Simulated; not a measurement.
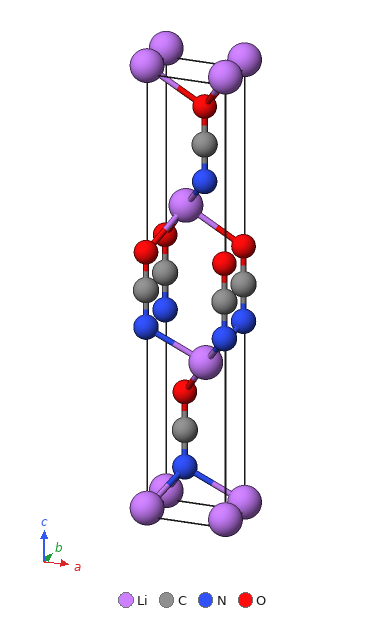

Drawn in the ball-and-stick manner and seen slightly off an axis. Lines trace the edges of the drawn cell (a repeat of the simulation cell).

Determine the stoichiometry.

Answer. LiCNO. The cell holds 3 Li, 3 C, 3 N, 3 O, counting shared atoms by their share.

Which atoms are bonded to N?

Answer. Each N has three Li and one C in a distorted tetrahedral arrangement.

In how many dimensions do the bonds extend?

Answer. With all bonds counted the structure is a three-dimensional framework. Leaving out the bonds to Li, what remains is separate CNO groups.

Provenance: a structure listed in the Materials Project. The cell was then strained or its atoms displaced on purpose. A calculation with the program used it as input.

Timing: the PBEsol single point behind this (4 atoms in its input) took 17 s on one thread (processor not recorded). The program was a development build.
